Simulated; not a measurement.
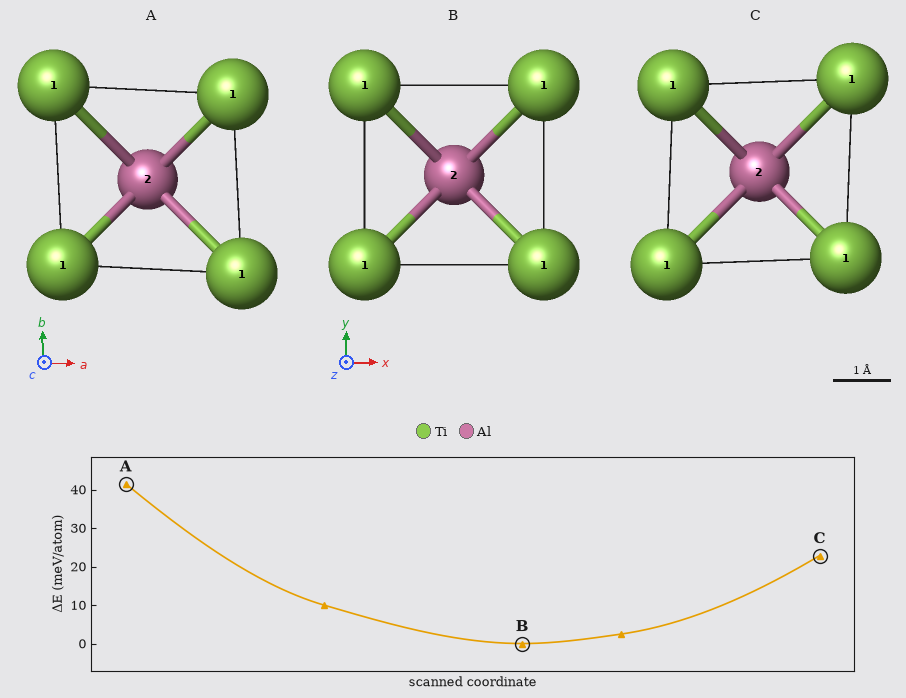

Frames of a one-coordinate scan of a crystal of TiAl (Pm-3m). x, y and z are the Cartesian axes of the input. The picture is a ball-and-stick view of the cell of the calculation, seen along the c axis.

Computed with DFT r2SCAN, scalar-relativistic, plane waves, PAW. Settings: plane-wave cutoff 500 eV; k-point mesh 20 × 20 × 20; occupations gaussian; smearing width 0.15 eV; no spin polarisation. Energies (free energies at the smearing named) are counted from the relaxed crystal.

Q: What is being scanned?

A: The cell is strained in shear in the xy plane, with the atoms kept at their fractional coordinates. In the frames the strain is −0.10 (A), 0.00 (B), 0.075 (C). The lowest computed point lies at the strain 0.00 (0.0 meV/atom). The distortion takes the space group from Pm-3m to Cmmm. At the strain −0.10 the cell of the drawing goes a 3.171 → 3.175 Å, b 3.171 → 3.175 Å, γ 90.0° → 95.7°.

Cost: 4 of the runs behind this (r2SCAN single point; inputs of 2 atoms) needed 13 to 37 s of wall time each, on 1 to 2 threads of Intel Xeon Platinum 8488C (Sapphire Rapids) or Intel Xeon at 2.5 GHz (Skylake/Cascade Lake). The hosts were shared, and the program was a development build.
